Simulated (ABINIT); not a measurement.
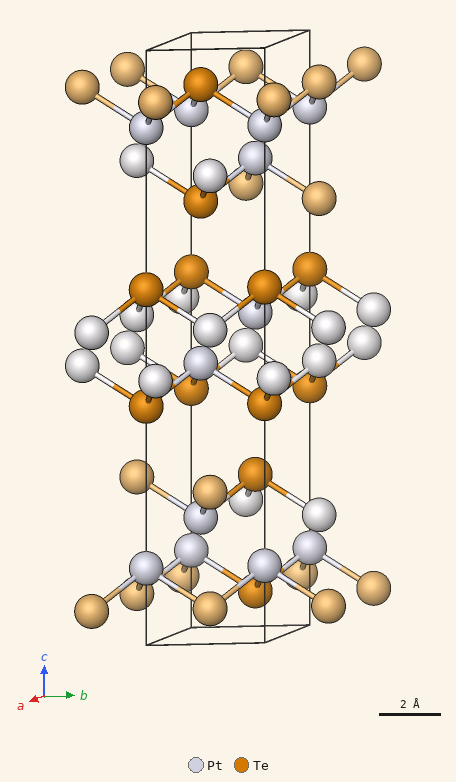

*The structure as given in the input (ball-and-stick view of the cell 3 times as large as that of the calculation, set on its symmetry axes, seen slightly off an axis; neighbours outside the cell are drawn fainter).*

## Optical-spectrum calculation of PtTe (part 1 of 2)

The run: optical-spectrum calculation of PtTe (4 atoms in the cell). Method and program: Kohn-Sham DFT of a periodic cell, PBEsol, PseudoDojo NC SR PBEsol v0.4.1 standard, no spin polarisation (ABINIT 10.8.3).

The structure derives from an entry of the Crystallography Open Database.

The input
```
# Datasets
ndtset 3

# Pseudopotentials
pp_dirpath "./"
pseudos "Pt.upf, Te.upf"

# Structure
acell 13.3094739665 13.3094739665 13.3094739665
rprim
     0.2813497578     0.1624373584     0.9457570610
    -0.2813497578     0.1624373584     0.9457570610
     0.0000000000    -0.3248747168     0.9457570610
ntypat 2
znucl 78 52
natom 4
typat 1 1 2 2
xred
   0.1296666667   0.1296666667   0.1296666667
   0.8703333333   0.8703333333   0.8703333333
   0.4020000000   0.4020000000   0.4020000000
   0.5980000000   0.5980000000   0.5980000000

# Plane-wave basis
ecut 1034.032677 eV

# k points
ngkpt 8 8 8
nshiftk 1
shiftk 0.0 0.0 0.0
istwfk *1

# Exchange and correlation
ixc -116133

# Bands and occupations
occopt 3
tsmear 0.05 eV

# SCF cycle
nstep 80

# Output
iomode 3
prteig 0
prtebands 0

# Dataset 1: ground state
nband1 41
tolvrs1 1.0e-12
prtden1 1
prtwf1 0
kptopt1 1

# Dataset 2: empty bands at fixed density
iscf2 -3
getden2 1
nband2 50
nbdbuf2 4
tolwfr2 1.0e-12
nstep2 120
prtden2 0
kptopt2 1

# Dataset 3: wave functions and velocity matrix elements in the full zone
optdriver3 8
wfk_task3 "wfk_optics_fullbz"
getwfk3 2
nband3 46
kptopt3 1
prtevk3 1
inclvkb3 2
```

File optic.abi
```
&FILES
 ddkfile_1 = 'runo_DS3_1_EVK.nc',
 ddkfile_2 = 'runo_DS3_2_EVK.nc',
 ddkfile_3 = 'runo_DS3_3_EVK.nc',
 wfkfile = 'runo_DS3_WFK.nc'
/
&PARAMETERS
 broadening = 0.001837,
 domega = 0.002,
 maxomega = 0.8,
 scissor = 0.000000,
 tolerance = 0.002
/
&COMPUTATIONS
 num_lin_comp = 2,
 lin_comp = 11,33,
 num_nonlin_comp = 0
/
```

Hardware: 4 threads of Intel Xeon @ 2.50GHz (Skylake/Cascade Lake), 189 GiB of memory available, shared host.

Command:
```bash
mpirun --bind-to none -np 4 abinit run.abi > log 2>&1
optic optic.abi > optic.log 2>&1
```

Log
```
.Version 10.8.3 of ABINIT
 DATASET    1 : space group R-3 m (#166); Bravais hR (rhombohedral)
================================================================================
 Values of the parameters that define the memory need for DATASET  1.
     intxc =       0    ionmov =       0      iscf =       7    lmnmax =       8
     lnmax =       8     mgfft =      75  mpssoang =       4    mqgrid =    3001
     natom =       4  nloc_mem =       1    nspden =       1   nspinor =       1
    nsppol =       1      nsym =      12    n1xccc =    2501    ntypat =       2
    occopt =       3   xclevel =       2
       mpw =        6899          nfft =      421875          nkpt =          65
================================================================================
================================================================================

 DATASET    2 : space group R-3 m (#166); Bravais hR (rhombohedral)
================================================================================
 Values of the parameters that define the memory need for DATASET  2.
     intxc =       0    ionmov =       0      iscf =      -3    lmnmax =       8
     lnmax =       8     mgfft =      75  mpssoang =       4    mqgrid =    3001
     natom =       4  nloc_mem =       1    nspden =       1   nspinor =       1
    nsppol =       1      nsym =      12    n1xccc =    2501    ntypat =       2
    occopt =       3   xclevel =       2
       mpw =        6899          nfft =      421875          nkpt =          65
================================================================================
================================================================================

 DATASET    3 : space group R-3 m (#166); Bravais hR (rhombohedral)
================================================================================
 Values of the parameters that define the memory need for DATASET  3.
     intxc =       0    ionmov =       0      iscf =       7    lmnmax =       8
     lnmax =       8     mgfft =      75  mpssoang =       4    mqgrid =    3001
     natom =       4  nloc_mem =       1    nspden =       1   nspinor =       1
    nsppol =       1      nsym =      12    n1xccc =    2501    ntypat =       2
    occopt =       3   xclevel =       2
       mpw =        6899          nfft =      421875          nkpt =          65
================================================================================
================================================================================

--------------------------------------------------------------------------------
------------- Echo of variables that govern the present computation ------------
--------------------------------------------------------------------------------
 -outvars: echo values of preprocessed input variables --------
            acell      1.3309473967E+01  1.3309473967E+01  1.3309473967E+01 Bohr
              amu      1.95080000E+02  1.27600000E+02
             ecut      3.80000000E+01 Hartree
           getden1          0
           getden2          1
           getden3          0
           getwfk1          0
           getwfk2          0
           getwfk3          2
             iscf1          7
             iscf2         -3
             iscf3          7
                       outvar_i_n : Printing only first  50 k-points.
              ixc     -116133
           jdtset        1    2    3
                       outvar_i_n : Printing only first  50 k-points.
         kptrlatt        8    0    0      0    8    0      0    0    8
          kptrlen      5.99138764E+01
            natom           4
            nband1         41
            nband2         50
            nband3         46
           nbdbuf1          0
           nbdbuf2          4
           nbdbuf3          0
           ndtset           3
            ngfft          75      75      75
             nkpt          65
            nstep1         80
            nstep2        120
            nstep3         80
             nsym          12
           ntypat           2
                       prtocc : prtvol=0, do not print more k-points.
                       prtocc : prtvol=0, do not print more k-points.
                       prtocc : prtvol=0, do not print more k-points.
           occopt           3
        optdriver1          0
        optdriver2          0
        optdriver3          8
           prtden1          1
           prtden2          0
           prtden3          1
        prtebands           0
           prteig           0
           prtevk1          0
           prtevk2          0
           prtevk3          1
            prtwf1          0
            prtwf2          1
            prtwf3          1
            rprim      2.8134975780E-01  1.6243735840E-01  9.4575706100E-01
                      -2.8134975780E-01  1.6243735840E-01  9.4575706100E-01
                       0.0000000000E+00 -3.2487471680E-01  9.4575706100E-01
          spgroup         166
           tolvrs1     1.00000000E-12
           tolvrs2     0.00000000E+00
           tolvrs3     0.00000000E+00
           tolwfr1     0.00000000E+00
           tolwfr2     1.00000000E-12
           tolwfr3     0.00000000E+00
           tsmear      1.83746611E-03 Hartree
            typat      1  1  2  2
         wfk_task1          0
         wfk_task2          0
         wfk_task3          7
                       outvars : Printing only first  50 k-points.
           xangst      1.4045651654E-17  1.0327178833E-17  2.5911420222E+00
                      -3.9669923915E-17 -5.5696891712E-18  1.7391958401E+01
                       5.0827734384E-17 -1.4565457948E-17  8.0332063701E+00
                      -7.3333517791E-17 -1.5051038332E-16  1.1949894053E+01
            xcart      2.6542434885E-17  1.9515539647E-17  4.8965487753E+00
                      -7.4965291635E-17 -1.0525187140E-17  3.2866038171E+01
                       9.6050497586E-17 -2.7524726421E-17  1.5180559952E+01
                      -1.3858026447E-16 -2.8442340358E-16  2.2582026994E+01
             xred      1.2966666670E-01  1.2966666670E-01  1.2966666670E-01
                       8.7033333330E-01  8.7033333330E-01  8.7033333330E-01
                       4.0200000000E-01  4.0200000000E-01  4.0200000000E-01
                       5.9800000000E-01  5.9800000000E-01  5.9800000000E-01
            znucl       78.00000   52.00000

================================================================================

 chkinp: Checking input parameters for consistency, jdtset=   1.

 chkinp: Checking input parameters for consistency, jdtset=   2.

 chkinp: Checking input parameters for consistency, jdtset=   3.

================================================================================
== DATASET  1 ==================================================================

--- !DatasetInfo
iteration_state: {dtset: 1, }
dimensions: {natom: 4, nkpt: 65, mband: 41, nsppol: 1, nspinor: 1, nspden: 1, mpw: 6899, }
cutoff_energies: {ecut:  38.0, pawecutdg:  -1.0, }
electrons: {nelect:   6.80000000E+01, charge:   0.00000000E+00, occopt:   3.00000000E+00, tsmear:   1.83746611E-03, }
meta: {optdriver: 0, ionmov: 0, optcell: 0, iscf: 7, paral_kgb: 0, }
...

 Real(R)+Recip(G) space primitive vectors, cartesian coordinates (Bohr,Bohr^-1):
 R(1)=  3.7446173  2.1619558 12.5875290  G(1)=  0.1335250  0.0770907  0.0264812
 R(2)= -3.7446173  2.1619558 12.5875290  G(2)= -0.1335250  0.0770907  0.0264812
 R(3)=  0.0000000 -4.3239116 12.5875290  G(3)=  0.0000000 -0.1541814  0.0264812
 Unit cell volume ucvol=  6.1142892E+02 bohr^3
 Angles (23,13,12)=  3.26815580E+01  3.26815580E+01  3.26815580E+01 degrees

 getcut: wavevector=  0.0000  0.0000  0.0000  ngfft=  75  75  75
         ecut(hartree)=     38.000   => boxcut(ratio)=   2.00368

--- Pseudopotential description ------------------------------------------------
- pspini: atom type   1  psp file is ./Pt.upf
  78.00000  18.00000  180301                  znucl, zion, pspdat
12 -116133 3 -1 1358                          pspcod,pspxc,lmax,lloc,mmax
     nproj     2     2     2     2

- pspini: atom type   2  psp file is ./Te.upf
  52.00000  16.00000  180301                  znucl, zion, pspdat
12 -116133 2 -1 1294                          pspcod,pspxc,lmax,lloc,mmax
     nproj     2     2     2     0

   8.61786128E+03                                ecore*ucvol(ha*bohr**3)
--------------------------------------------------------------------------------

================================================================================

--- !BeginCycle
iteration_state: {dtset: 1, }
solver: {iscf: 7, nstep: 80, nline: 4, wfoptalg: 0, }
tolerances: {tolvrs: 1.00E-12, }
...

     iter   Etot(hartree)      deltaE(h)  residm     vres2
 ETOT  1  -470.05189842863    -4.701E+02 2.082E-01 2.594E+03
 ETOT  2  -470.12473258451    -7.283E-02 4.041E-02 1.489E+04
 ETOT  3  -470.50157309376    -3.768E-01 5.101E-03 7.486E+02
 ETOT  4  -470.51758213811    -1.601E-02 3.438E-03 1.381E+01
 ETOT  5  -470.51790746744    -3.253E-04 2.593E-03 1.658E-01
 ETOT  6  -470.51791062702    -3.160E-06 1.565E-03 3.047E-03
 ETOT  7  -470.51791070633    -7.931E-08 9.652E-04 3.202E-04
 ETOT  8  -470.51791070693    -5.991E-10 1.103E-03 4.801E-04
 ETOT  9  -470.51791071573    -8.802E-09 5.172E-04 8.244E-07
 ETOT 10  -470.51791071579    -6.440E-11 4.749E-04 1.611E-07
 ETOT 11  -470.51791071577     2.052E-11 1.979E-04 6.358E-09
 ETOT 12  -470.51791071577    -7.390E-13 1.667E-04 1.283E-10
 ETOT 13  -470.51791071576     1.268E-11 6.693E-05 1.547E-11
 ETOT 14  -470.51791071576    -2.387E-12 1.197E-04 5.853E-13

 At SCF step   14       vres2   =  5.85E-13 < tolvrs=  1.00E-12 =>converged.

 Cartesian components of stress tensor (hartree/bohr^3)
  sigma(1 1)= -1.08157294E-06  sigma(3 2)=  0.00000000E+00
  sigma(2 2)= -1.08157229E-06  sigma(3 1)=  0.00000000E+00
  sigma(3 3)=  1.94827550E-05  sigma(2 1)=  0.00000000E+00

--- !ResultsGS
iteration_state: {dtset: 1, }
comment   : Summary of ground state results
lattice_vectors:
- [  3.7446173,   2.1619558,  12.5875290, ]
- [ -3.7446173,   2.1619558,  12.5875290, ]
- [  0.0000000,  -4.3239116,  12.5875290, ]
lattice_lengths: [  13.30947,   13.30947,   13.30947, ]
lattice_angles: [ 32.682,  32.682,  32.682, ] # degrees, (23, 13, 12)
lattice_volume:   6.1142892E+02
convergence: {deltae: -2.387E-12, res2:  5.853E-13, residm:  1.197E-04, diffor: null, }
etotal    :  -4.70517911E+02
entropy   :   0.00000000E+00
fermie    :   3.32812942E-01
cartesian_stress_tensor: # hartree/bohr^3
- [ -1.08157294E-06,   0.00000000E+00,   0.00000000E+00, ]
- [  0.00000000E+00,  -1.08157229E-06,   0.00000000E+00, ]
- [  0.00000000E+00,   0.00000000E+00,   1.94827550E-05, ]
pressure_GPa:  -1.6985E-01
xred      :
- [  1.2967E-01,   1.2967E-01,   1.2967E-01, Pt]
- [  8.7033E-01,   8.7033E-01,   8.7033E-01, Pt]
- [  4.0200E-01,   4.0200E-01,   4.0200E-01, Te]
- [  5.9800E-01,   5.9800E-01,   5.9800E-01, Te]
cartesian_forces: # hartree/bohr
- [ -5.55729363E-19,   4.88112127E-20,   5.55466392E-03, ]
- [  1.22048494E-19,  -1.50054472E-19,  -5.55466392E-03, ]
- [ -5.60126600E-19,  -1.66383094E-19,  -3.13030515E-03, ]
- [  9.93807469E-19,   2.67626353E-19,   3.13030515E-03, ]
force_length_stats: {min:   3.13030515E-03, max:   5.55466392E-03, mean:   4.34248454E-03, }
...

 Integrated electronic density in atomic spheres:
 ------------------------------------------------
 Atom  Sphere_radius  Integrated_density
    1        2.00000         14.51809017
    2        2.00000         14.51809017
    3        2.00000         11.92071357
    4        2.00000         11.92071357
================================================================================

 ----iterations are completed or convergence reached----
```
